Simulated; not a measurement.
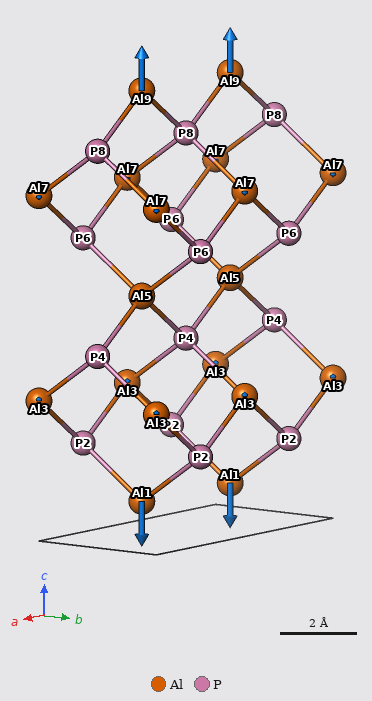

A (1 0 0) slab of AlP as cut from the relaxed bulk. The blue arrows show how the atoms are displaced, magnified 20 times. A ball-and-stick model of the 2 × 1 repeat of the cell, outlined in the plane, without the vacuum, seen from a free direction.

Method: DFT PBEsol, scalar-relativistic, plane waves, PAW. Set-up: plane-wave cutoff 420 eV; occupations gaussian; no spin polarisation. The k-mesh is chosen for each cell (8×8×8, 7×7×1). Smearing widths differ between the runs.

Describe the change and its computed effect.

The atoms of the slab are relaxed at the bulk's in-plane cell. The slab isn't stoichiometric; relaxing it gains 0.010 J/m². The top spacing, between the Al and P planes, goes from 1.37 to 1.42 Å (+4.2 %), the bottom one (Al to P) from 1.37 to 1.42 Å (+4.2 %). The cell doesn't change. The largest moves relative to the structure's centre, 0.061 Å, are those of Al1 and Al9. Al1 goes along the normal (−c). By element the largest moves are Al 0.061 Å, P 0.003 Å. Among the bonded contacts that change: Al–P 2.369 → 2.365 to 2.402 Å.

Wall times, where recorded: PBEsol single point (2 runs, 2 to 9 atoms), 3.4 to 27 s each; PBEsol relaxation (9 atoms), 83 s. They ran on one thread of Arm Neoverse V2. Each time covers all that its run computed. The hosts were shared, so the times are rough. The program was a development build.
